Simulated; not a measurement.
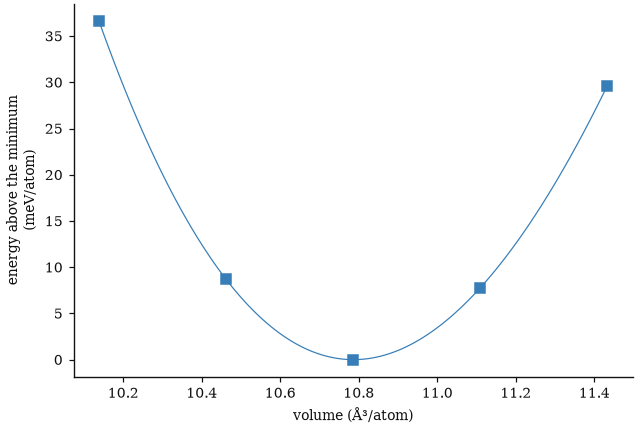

Plotted: energy above the minimum against volume.

Computed with an electronic-structure code: third-order Birch-Murnaghan fit to density functional energies at scaled volumes of the given relaxed cell, shape and atoms relaxed at each volume (as far as symmetry leaves them free); energies count from the fitted minimum; plane waves with PAW datasets, Γ-centred k mesh. Level: r2SCAN, no spin polarisation.

**For which of these solids was it computed?**
A. HfO₂, Fm-3m (No. 225)
B. Ti₃Sn, P6_3/mmc (No. 194)
C. YC₂, I4/mmm (No. 139)
D. HfC, Fm-3m (No. 225)

A, HfO₂: energy above the minimum from 0.0 meV/atom to 36.6 meV/atom, V0 10.79 Å³/atom, B0 271 GPa. The others give: Ti₃Sn, energy above the minimum from 0.0 meV/atom to 27.2 meV/atom, V0 17.82 Å³/atom, B0 124 GPa; HfC, energy above the minimum from 0.0 meV/atom to 38.0 meV/atom, V0 12.49 Å³/atom, B0 245 GPa; YC₂, energy above the minimum from 0.0 meV/atom to 19.9 meV/atom, V0 13.92 Å³/atom, B0 114 GPa.

Time and hardware: 20 of the runs behind this (inputs of 2 to 8 atoms) took 3.4 s to 1.8 min of wall time each (median 33 s), on 1 to 2 threads of Arm Neoverse V2. The hosts were shared with other jobs. The program was a development build.
